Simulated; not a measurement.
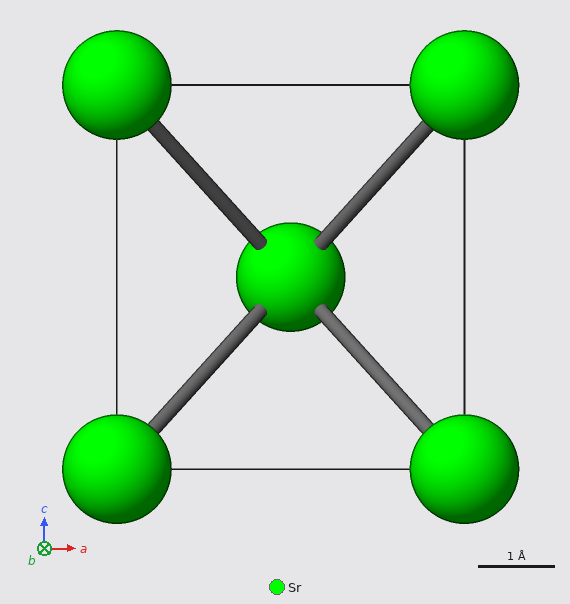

A ball-and-stick picture of a crystal structure, seen along the b axis. The wireframe shows the conventional unit cell.

Cell constants: a = 4.607 Å, b = 4.850 Å, c = 5.093 Å, α = 90.00°, β = 90.00°, γ = 90.00°.

The composition is Sr.

Q: State the lattice type.

A: Body-centred orthorhombic.

Q: Give the coordination environment of Sr.

A: Eight Sr in a cubic arrangement at about 4.2 Å.

Q: How do the bonded atoms link up through the crystal?

A: The bonds build a three-dimensional framework.

Source of the structure: a measured structure from the Crystallography Open Database. The cell was then strained or its atoms displaced on purpose. It went into a calculation with the program.

The PBE single point behind this took 11 s on one thread (processor not recorded). The program was a development build.
